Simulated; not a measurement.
# Run report: MnO, single-point calculation (part 2 of 2)

MnO (P6₃mc, 4 atoms in the cell); DFT LDA+U, scalar-relativistic, plane waves, PAW, Ueff = 1 eV on Mn atom 1 d; Ueff = 1 eV on Mn atom 2 d, spin-polarised; cutoff 420 eV, 6×6×4 k-mesh, Gaussian smearing of 0.05 eV, collinear spins. The structure derives from an entry of the Crystallography Open Database. It belongs to a series of runs on one base structure; here: random orbitals: harmonics, high filling.

Output, continued
```
--- Löwdin populations: 4 sites ---
  site symbol       q [e]    m [muB]
     0     Mn     13.8559     4.4396
     1     Mn     13.8559    -4.4396
     2      O      6.9929    -0.1250
     3      O      6.9929     0.1250
  spilling = 0.007200 (of n_electrons = 42.000000)
--- Occupation matrices: 2 shells (run DFT+U table (all-electron-ortho-atomic); ε = 2.21e-3) ---
  Mn0 d_3D: site group C3v (3m)
  Mn0 d_3D up     Tr n = 4.9002  λ = 0.959 0.978 0.978 0.993 0.993  [z2 1.00 (T2 1.00) A1(1.00) | 2× x2-y2 0.27 (T2 0.98) E(1.00) | 2× xz 0.27 (E 0.98) E(1.00)]
  Mn0 d_3D dn     Tr n = 0.4660  λ = 0.064 0.064 0.104 0.104 0.130  [2× x2-y2 0.29 (E 0.94) E(1.00) | 2× xz 0.29 (T2 0.94) E(1.00) | z2 1.00 (T2 1.00) A1(1.00)]
  specified occupation → Mn0 d_3D up: matrix, ‖Δ‖_F = 0.0357, Tr Δ = -0.0502, displaced = 0.0363, d_λ = 0.0357; orbital distance = 0.0000
  specified occupation → Mn0 d_3D dn: matrix, ‖Δ‖_F = 0.1736, Tr Δ = -0.3660, displaced = 0.1830, d_λ = 0.1736; orbital distance = 0.0000
  Mn1 d_3D: site group C3v (3m)
  Mn1 d_3D up     Tr n = 0.4660  λ = 0.064 0.064 0.104 0.104 0.130  [2× x2-y2 0.29 (E 0.94) E(1.00) | 2× xz 0.29 (T2 0.94) E(1.00) | z2 1.00 (T2 1.00) A1(1.00)]
  Mn1 d_3D dn     Tr n = 4.9002  λ = 0.959 0.978 0.978 0.993 0.993  [z2 1.00 (T2 1.00) A1(1.00) | 2× x2-y2 0.27 (T2 0.98) E(1.00) | 2× xz 0.27 (E 0.98) E(1.00)]
  specified occupation → Mn1 d_3D up: matrix, ‖Δ‖_F = 0.1736, Tr Δ = -0.3660, displaced = 0.1830, d_λ = 0.1736; orbital distance = 0.0000
  specified occupation → Mn1 d_3D dn: matrix, ‖Δ‖_F = 0.0357, Tr Δ = -0.0502, displaced = 0.0363, d_λ = 0.0357; orbital distance = 0.0000
  Tr n, λ and their labels are of the run-group-symmetrised matrices; stabiliser: 12 of 24 elements of G0×{1,Θ} (closed), max defect 1.5e-7 at τ = 4.7e-4
```

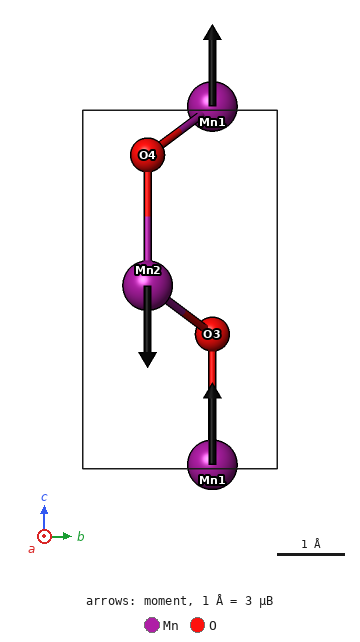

Fig. 1: Magnetic moments of the sites as black arrows (ball-and-stick view of the cell of the calculation, along the a axis; atoms are numbered from 1 in the order of the input); small moments hardly show. The run is collinear, so the axis drawn is arbitrary. Site moments: Mn1 (3.73 μB); Mn2 (−3.73 μB); O4 (0.08 μB); O3 (−0.08 μB). They are counted near the atoms and needn't add up to the moment of the cell.

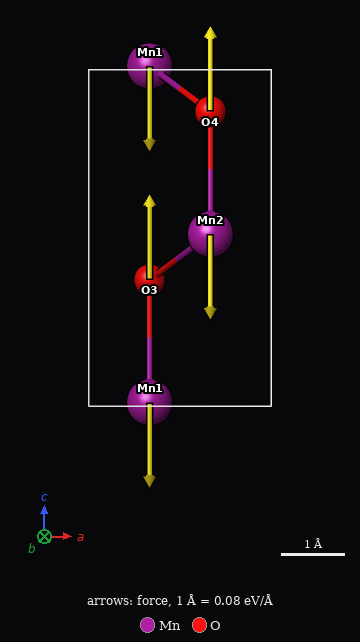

Fig. 2: Forces on the atoms as yellow arrows (ball-and-stick view of the cell of the calculation, along the b axis; atoms are numbered from 1 in the order of the input). The largest act on O3, O4 (0.11 eV/Å); Mn1, Mn2 (0.11 eV/Å). The geometry is not a stationary point of this energy.

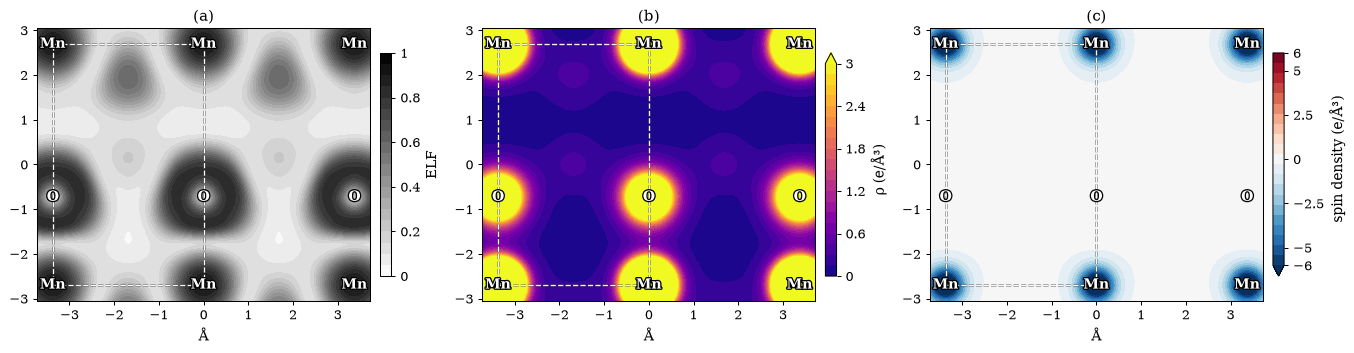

Fig. 3: (a) ELF; (b) valence charge density (pseudo); (c) spin density (up minus down) on the (010) plane of the conventional cell of the magnetic structure. The section cuts through Mn and O sites. Mn–O (1.96 Å): ρ at the midpoint is about 0.68 e/Å³; the ELF is about 0.20 at the midpoint; a polar contact without a shared pair, in a metal. Away from the nuclei the density in this plane falls to 0.05 e/Å³ at its lowest. The strong features right at Mn lie inside the PAW spheres (semicore, d or f shells) and say nothing about bonding. The cell of the calculation (4 atoms) carries 0.0 μB net. The plotted fields are those of the smooth pseudo-waves, so they aren't physical inside the PAW spheres.

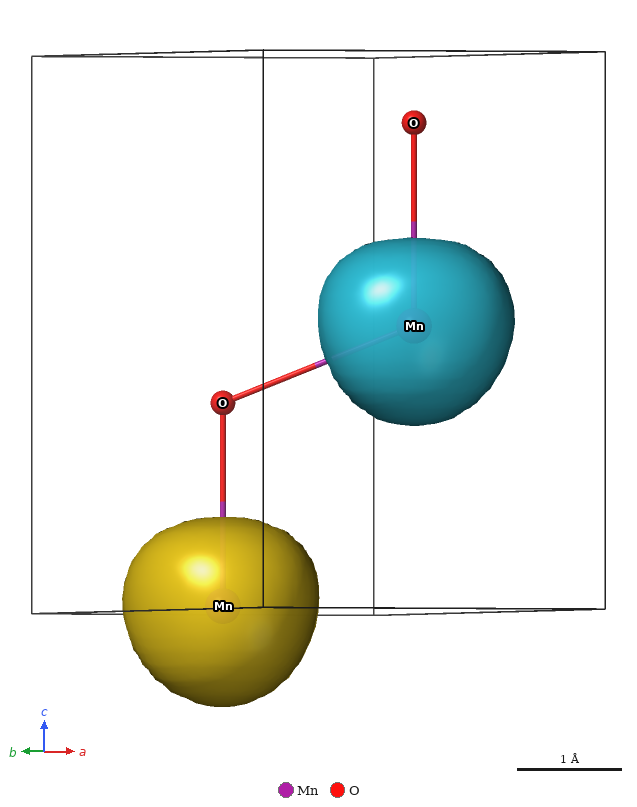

Fig. 4: Isosurfaces of the spin density at +0.2 (yellow) and −0.2 e/Å³ (cyan), seen at an oblique angle. Sticks mark near contacts. The outline is the cell set on symmetry axes of the magnetic structure. The cell of the calculation (4 atoms) carries 0.0 μB net.

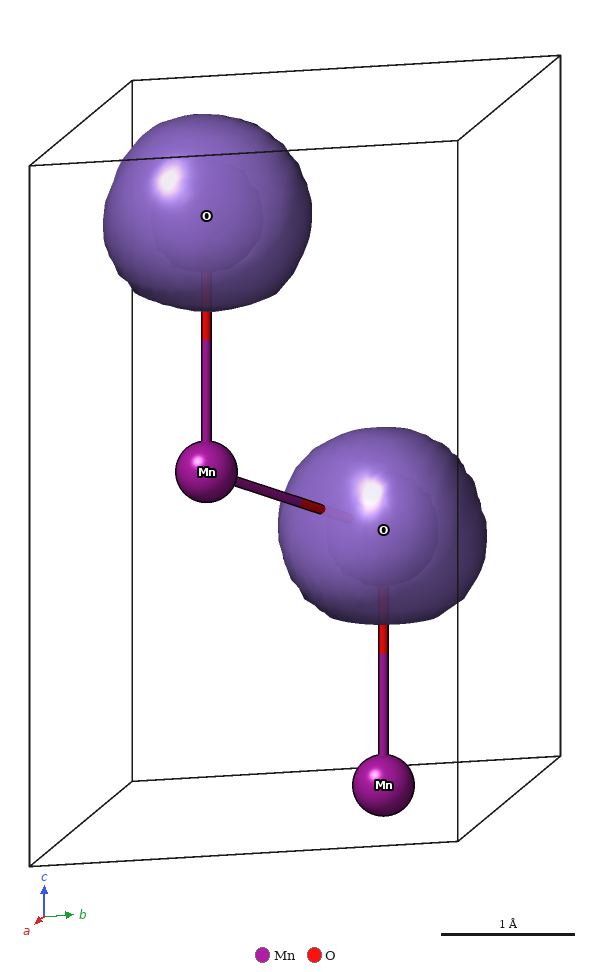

Fig. 5: Isosurface of the ELF at 0.75 (purple), seen slightly off an axis. Core shells and regions of very low density are left out. Sticks mark near contacts. The outline is the cell set on symmetry axes of the magnetic structure. Values along some short contacts: Mn–O (1.96 Å): the ELF is about 0.20 at the midpoint (no shared pair; the contact is polar). Mn–O (2.08 Å): the ELF is about 0.15 at the midpoint; a polar contact without a shared pair, in a metal.

The run was set up as follows.

Input
```yaml
crystal:
  lattice:
    - [3.37170019, 0.0, 0.0]
    - [-1.68585009, 2.91997802, 0.0]
    - [0.0, 0.0, 5.38549882]
  atoms:
    - { symbol: Mn, position: [0.3333333333, 0.6666666667, 0.01096], spin: 5.0 }
    - { symbol: Mn, position: [0.6666666667, 0.3333333333, 0.51096], spin: -5.0 }
    - { symbol: O, position: [0.3333333333, 0.6666666667, 0.37547] }
    - { symbol: O, position: [0.6666666667, 0.3333333333, 0.87547] }
basis:
  ecutwfc: 420
  ecutrho_ratio: 4
kpoints:
  mp_grid: { grid: [6, 6, 4] }
hamiltonian:
  xc: lda
  hubbard:
    sites:
      - { site: 0, l: d, u_eff: 1.0, starting_ns: [{ spin: up, occupation_matrix: s0up }, { spin: down, occupation_matrix: s0down }] }
      - { site: 1, l: d, u_eff: 1.0, starting_ns: [{ spin: up, occupation_matrix: s1up }, { spin: down, occupation_matrix: s1down }] }
    occupation_matrices:
      s0up:
        matrix:
          - [0.97, 0.0, 0.0, 0.0, 0.0]
          - [0.0, 0.97, 0.0, 0.0, 0.0]
          - [0.0, 0.0, 0.97, 0.0, 0.0]
          - [0.0, 0.0, 0.0, 0.97, 0.0]
          - [0.0, 0.0, 0.0, 0.0, 0.97]
      s0down:
        matrix:
          - [0.02, 0.0, 0.0, 0.0, 0.0]
          - [0.0, 0.02, 0.0, 0.0, 0.0]
          - [0.0, 0.0, 0.02, 0.0, 0.0]
          - [0.0, 0.0, 0.0, 0.02, 0.0]
          - [0.0, 0.0, 0.0, 0.0, 0.02]
      s1up:
        matrix:
          - [0.02, 0.0, 0.0, 0.0, 0.0]
          - [0.0, 0.02, 0.0, 0.0, 0.0]
          - [0.0, 0.0, 0.02, 0.0, 0.0]
          - [0.0, 0.0, 0.0, 0.02, 0.0]
          - [0.0, 0.0, 0.0, 0.0, 0.02]
      s1down:
        matrix:
          - [0.97, 0.0, 0.0, 0.0, 0.0]
          - [0.0, 0.97, 0.0, 0.0, 0.0]
          - [0.0, 0.0, 0.97, 0.0, 0.0]
          - [0.0, 0.0, 0.0, 0.97, 0.0]
          - [0.0, 0.0, 0.0, 0.0, 0.97]
    ns_hold: { iters: 5 }
scf:
  occupations: { method: gaussian, width: 0.05 }
  lower_state_search: "off"
  max_iter: 150
output:
  forces: true
  stress: true
  eigenvalues: true
  populations: true
  hubbard: { sites: [{ site: 0, l: d }, { site: 1, l: d }] }
  write_density: true
  write_potential: true
  elf: true
  volumetric_format: npy
magnetization:
  spin_polarized: true
```

Launched with:
```bash
dft run input.yaml --threads 2 --pin off --max-ram 3072MiB --backend cpu --events-out ev --progress --plain --runs-dir out
```

Summary

```csv
quantity,value
outcome,converged
space group (tolerance 0.01 Å),P6₃mc (186)
electrons treated,42
free energy,−8791.5385 eV
Fermi energy,9.471 eV
gap on the k-point mesh,none (metallic)
net moment of the cell,0.00 μB
integrated absolute moment,9.21 μB
pressure,−8.56 GPa
largest force (length of the vector),0.113 eV/Å
hardware,"2 threads of Arm Neoverse N1, 54 GiB of memory available, shared host"
wall time,14 s (CPU time 27 s)
peak memory,0.44 GiB
```

Notes

The cell is under a tension of 8.6 GPa at this level, so it is not at its volume of zero pressure.
